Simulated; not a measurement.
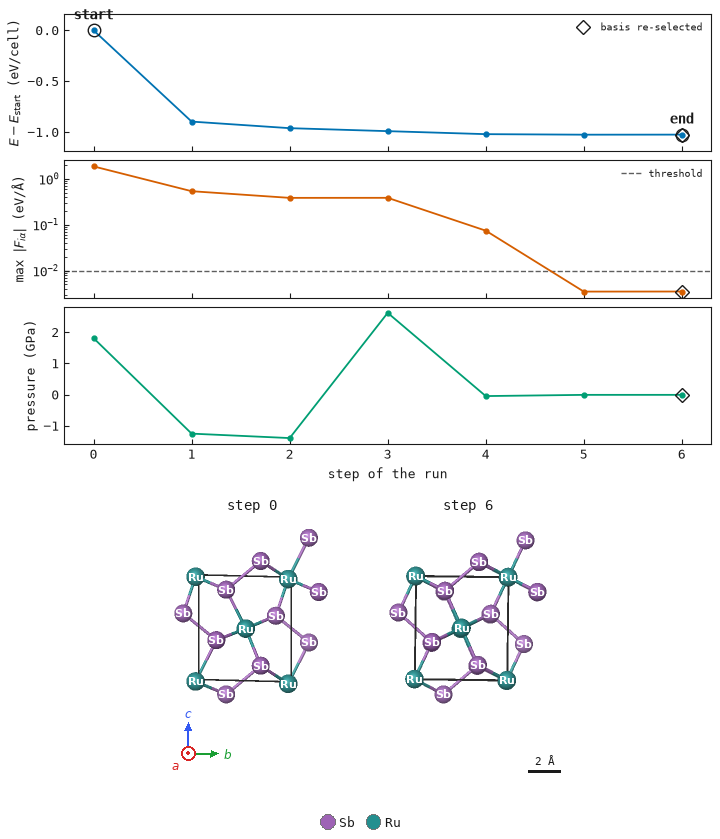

First and last geometry of a relaxation of a crystal of Sb2Ru (built on the database structure type), with the history of the run. A ball-and-stick model of the cell of the calculation, reduced to other axes, seen along the a axis. Lengths and directions refer to the drawn axes.

Case: shaken.

All numbers below come from DFT, PBEsol, plane waves, PAW.

Input file:
```yaml
crystal:
  lattice:
    - [5.9747082098, -0.0752345965, 0.0374638285]
    - [-0.0840484411, 6.7560925945, 0.0668149815]
    - [0.0199392555, 0.0318316072, 3.1669965888]
  atoms:
    - { symbol: Sb, position: [0.1655821403, 0.3723141717, 0.021608819] }
    - { symbol: Sb, position: [0.8085179493, 0.6196380292, -0.0640240424] }
    - { symbol: Sb, position: [0.702545967, 0.1352971446, 0.4872629609] }
    - { symbol: Sb, position: [0.3292304454, 0.8532939888, 0.5396712702] }
    - { symbol: Ru, position: [0.0326083076, 0.0190637977, -0.0618932536] }
    - { symbol: Ru, position: [0.4910421798, 0.5023608934, 0.4359381376] }
kpoints:
  mp_grid: { grid: [4, 4, 6] }
hamiltonian:
  xc: pbesol
scf:
  occupations: { method: fermi_dirac, width: 0.05 }
relax:
  f_tol: 0.01
  cell: {}
  max_steps: 120
```

Run as
```bash
dft run input.yaml --threads 2 --pin off --max-ram 2211MiB --backend cpu --events-out ev --progress --plain --runs-dir out
```

### Read the history and describe the run.

It converged. The largest move relative to the cell is that of Ru5, 0.24 Å roughly along [3 2 1]. By element the largest moves are Ru 0.24 Å, Sb 0.22 Å. The drawn cell changes as follows: a 3.167 → 3.174 Å (+0.2 %), b 5.975 → 5.964 Å (−0.2 %), c 6.757 → 6.660 Å (−1.4 %), α 91.4° → 90.0°, β 91.1° → 90.0°, γ 90.7° → 90.0°; the volume changes by −1.3 %. Near-neighbour distances that change, for instance: Sb2–Ru5 2.983 → 2.617 Å, Sb4–Ru5 2.850 → 2.648 Å, Sb3–Ru6 2.814 → 2.617 Å, Sb4–Ru5 (another image) 2.467 → 2.647 Å. Bond angles that change, for instance: Sb1–Ru5–Sb4 106.4° → 91.7°, Ru5–Sb1–Ru6 114.7° → 128.6°, Ru5–Sb4–Ru6 140.4° → 128.6°. The space group (tolerance 0.01 Å) goes from P1 (No. 1) to Pnnm (No. 58). Over 5 accepted moves (6 points after the start) the energy falls by 1.024 eV per cell of the calculation. The largest force component goes from 1.9 to 0.0035 eV/Å. The pressure goes from 1.81 to −0.01 GPa. At 1 point the geometry stayed and the basis and grid were re-selected for the new cell (energy shift of 0.6 meV per cell of the calculation at most each time).

The PBEsol relaxation behind this (6 atoms in its input) took 62 s of wall time on 2 threads of Intel Xeon 6975P-C (Granite Rapids), with a peak memory of 0.61 GiB. The host was shared, and the program was a development build.
